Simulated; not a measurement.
Consider Mo.

Input

```
crystal:
  lattice:
    - [-1.5456568586, 1.5456568586, 1.6229397016]
    - [1.5456568586, -1.5456568586, 1.6229397016]
    - [1.5456568586, 1.5456568586, -1.6229397016]
  atoms:
    - { symbol: Mo, position: [0.0, 0.0, 0.0] }
basis:
  ecutwfc: 500
kpoints:
  mp_grid: { grid: [24, 24, 24] }
hamiltonian:
  xc: r2scan
scf:
  occupations: { method: gaussian, width: 0.15 }
output:
  forces: true
  stress: true
  eigenvalues: true
  write_density: true
  write_potential: true
  elf: true
  volumetric_format: npy
```

Command:

```sh
dft run input.yaml --threads 1 --pin off --max-ram 2560MiB --backend cpu --events-out ev --progress --plain --runs-dir out
```

Below, planes, directions and counts refer to the conventional cell (a = 3.09 Å, b = 3.09 Å, c = 3.25 Å, α = 90.00°, β = 90.00°, γ = 90.00°).

Space group I4/mmm; computed pressure about 3 GPa in this cell; computed without spin polarisation.

Method: DFT r2SCAN, scalar-relativistic, plane waves, PAW.

Predict the valence pseudo-density and electron localisation function between the atoms.

Mo–Mo (2.72 Å): ρ is about 0.38 e/Å³ halfway; the ELF is about 0.30 at the midpoint; no shared electron pair shows on this line.

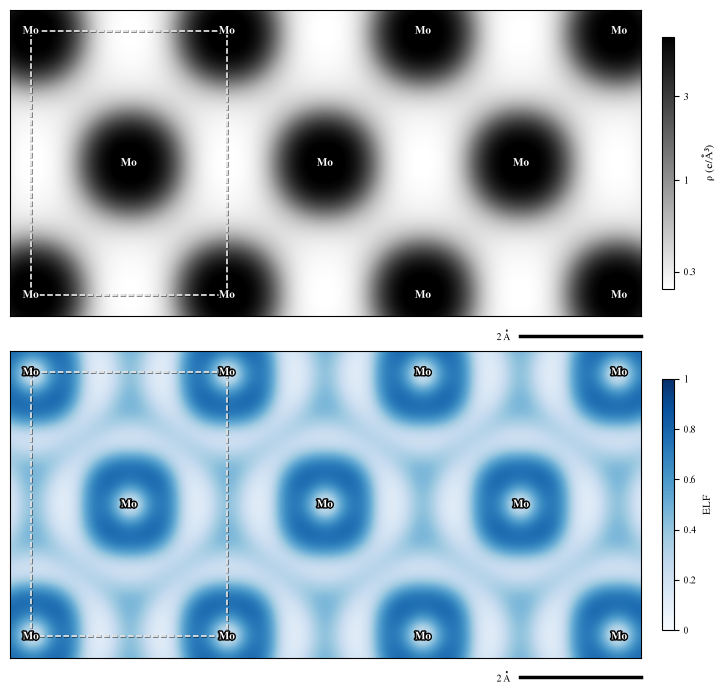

Computed valence pseudo-density and electron localisation function on the (110) plane of the conventional cell, in this order. 

The density is the valence pseudo-density of a PAW calculation; it isn't the true density close to the nuclei.

Run time: a run of the r2SCAN single point behind this took 28 s (wall time) on one thread of Arm Neoverse V1, with a peak memory of 0.5 GiB. The host was shared, so the time is rough. The program was a development build.
